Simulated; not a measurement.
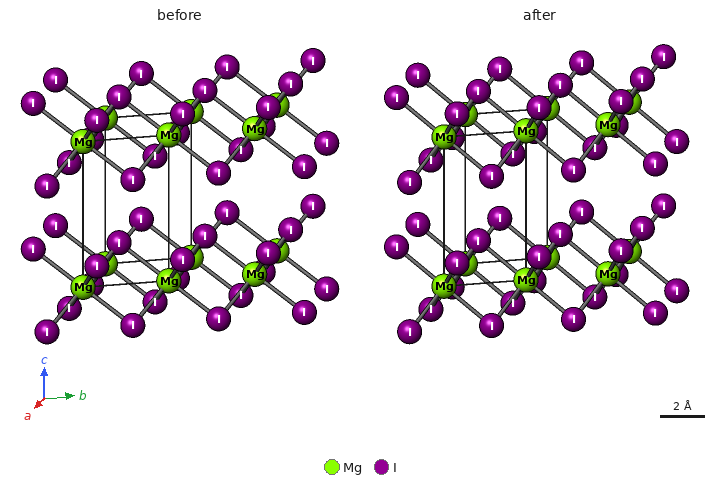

Left: a crystal of MgI$_{2}$ (set up in P-3m1). Right: the same structure after one change, at the same scale. Style: ball-and-stick. Shown: the cell of the calculation, repeated 1 × 2 × 1 with one cell outlined, slightly off an axis.

These are results of DFT PBEsol, scalar-relativistic, plane waves, PAW, not measurements. Set-up: plane-wave cutoff 420 eV; k-point mesh 6 × 6 × 4; occupations gaussian; smearing width 0.02 eV; no spin polarisation.

> Which change leads from the left to the right?

Biaxial strain in the a–b plane, −4.5 %, is applied. The c axis and the atoms are relaxed.

> How do the computed properties respond?

Cell: a = b 4.131 → 3.945 Å (−4.5 %), c 7.024 → 7.194 Å (+2.4 %). Volume −6.6 %. The largest moves relative to the cell, 0.027 Å, are those of I atoms. Mg stays in place. Near-neighbour distances before and after: I–Mg 2.910 → 2.863 Å. The space group stays P-3m1 (No. 164). It costs 27.5 meV per atom. The pressure goes from 0.0 to 2.1 GPa. The principal stresses (compression positive) are 0.0 GPa along c and 3.1 GPa across it. The gap on the k-mesh goes from 3.55 to 3.30 eV.

Limits of the set-up: without a dispersion correction the spacing of layers or molecules that only dispersion holds together is unreliable.

Wall time of the runs with 3 atoms in the input, where recorded: PBEsol single point, 3.4 s on one thread of Arm Neoverse V2; PBEsol cell relaxation, 19 s on one thread of Arm Neoverse V1. This isn't a like-for-like benchmark. The hosts were shared, so the times are rough. The program was a development build.
